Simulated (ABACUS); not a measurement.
**Energy of NiSi2 along an even scaling of the cell**

System: NiSi2 (3 atoms in the cell).
Method: Kohn-Sham DFT of a periodic cell, PBE, PseudoDojo NC SR 0.4.1 PBE standard, spin-polarised (ABACUS 3.10.1).

The 7 runs differ only in the geometry, by an even scaling of the cell at fixed fractional positions. The structure derives from an entry of the Crystallography Open Database.

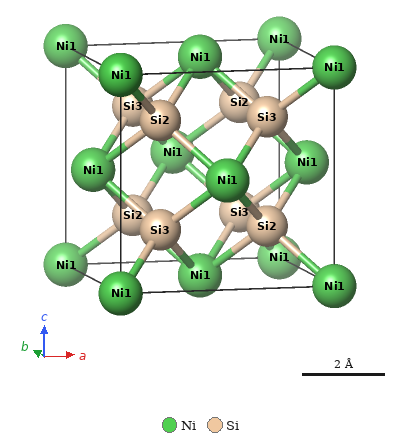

Figure 1. The structure of run 4 (ball-and-stick view of the cell 4 times as large as that of the calculation, set on its symmetry axes, seen slightly off an axis; atoms are numbered from 1 in the order of the input).

**The input of run 4**
```
INPUT_PARAMETERS
suffix              Si2Ni
calculation         scf
basis_type          pw
pseudo_dir          ./
symmetry            1
dft_functional      pbe
ecutwfc             98
pseudo_rcut         10
nspin               2
nbands              18
ks_solver           dav
smearing_method     fd
smearing_sigma      0.00367493
scf_thr             1e-08
scf_nmax            100
mixing_type         broyden
mixing_beta         0.4
cal_force           1
cal_stress          1
kpar                4
```

**File STRU of run 4**
```
ATOMIC_SPECIES
Ni 58.6934 Ni.upf
Si 28.0850 Si.upf

LATTICE_CONSTANT
1.8897261246

LATTICE_VECTORS
0.0000000000 2.7030000000 2.7030000000
2.7030000000 0.0000000000 2.7030000000
2.7030000000 2.7030000000 0.0000000000

ATOMIC_POSITIONS
Direct

Ni
0.0
1
0.0000000000 0.0000000000 0.0000000000 1 1 1 mag 1

Si
0.0
2
0.7500000000 0.7500000000 0.7500000000 1 1 1 mag 0
0.2500000000 0.2500000000 0.2500000000 1 1 1 mag 0
```

**File KPT of run 4**
```
K_POINTS
0
Gamma
9 9 9 0 0 0
```

Command:
```bash
OMP_NUM_THREADS=1 mpirun -np 4 abacus > log
```

Run 3 differs from it as follows:
```diff
-0.0000000000 2.7030000000 2.7030000000
-2.7030000000 0.0000000000 2.7030000000
-2.7030000000 2.7030000000 0.0000000000
+0.0000000000 2.6848585138 2.6848585138
+2.6848585138 0.0000000000 2.6848585138
+2.6848585138 2.6848585138 0.0000000000
```

**Results, with one run withheld**

```csv
run,volume per atom (Å³),"free energy per atom, from the lowest run given (meV)",pressure (GPa)
1,12.376,49.00,14.93
2,12.639,27.83,10.90
3,12.902,?,?
4,13.166,3.86,3.88
5,13.429,0.00,0.84
6,13.692,0.90,−1.93
7,13.956,6.15,−4.44
```

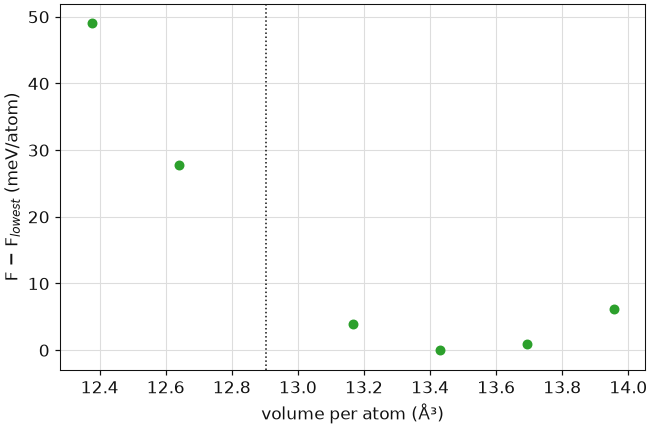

Figure 2. Free energy per atom of the runs given; the dotted line marks run 3.

What should run 3 give?

A cubic polynomial in V^(−2/3) (the Birch–Murnaghan form), fitted to the 6 runs given, misses them by under 0.01 meV per atom. With x = V^(−2/3) − 0.17913 Å⁻², it reads F = 3.2955 + 2482 x + 4.3901e+05 x² − 2.1305e+05 x³ (meV per atom). At run 3 it gives 12.98 meV per atom, and the run itself gives 12.97. The slope of the fit gives a pressure −dF/dV of 7.24 GPa there, and the run prints 7.23 GPa. The fit has its minimum at 13.508 Å³ per atom, where V d²F/dV² gives 144 GPa: the bulk modulus at this level, since symmetry fixes the shape and the positions.

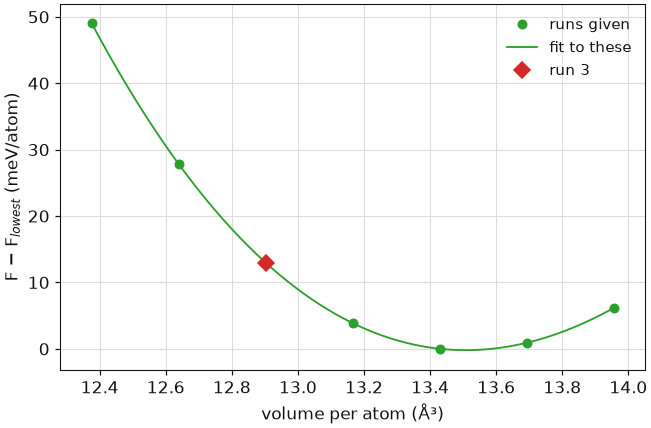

Figure 3. The fit and the withheld run.

**Some lines of the output (run 3)**
```
[...]
 E_Fermi        1.0029966018         13.6464688597
 E_Fermi        1.0133561100         13.7874171988
 E_Fermi        1.0141632710         13.7983991882
 E_Fermi        1.0135261000         13.7897300322
 E_Fermi        1.0135022199         13.7894051259
 E_Fermi        1.0138332169         13.7939085711
 E_Fermi        1.0139743247         13.7958284414
 E_Fermi        1.0139873262         13.7960053359
 E_KS(sigma->0) -352.5807956852      -4797.1078266930
 E_Fermi        1.0139823786         13.7959380210
 final etot is -4797.1120902 eV
 EFERMI = 13.795938021 eV
 TOTAL-PRESSURE: 72.314648 KBAR
 !FINAL_ETOT_IS -4797.1120902263055541 eV
```

Cost: 7 timed runs behind this (PBE equation of state; inputs of 3 atoms) took 42 to 54 s of wall time each (median 46 s), on 4 MPI ranks of AMD EPYC 7R43 (Zen 3). The hosts were shared, so the times are rough.
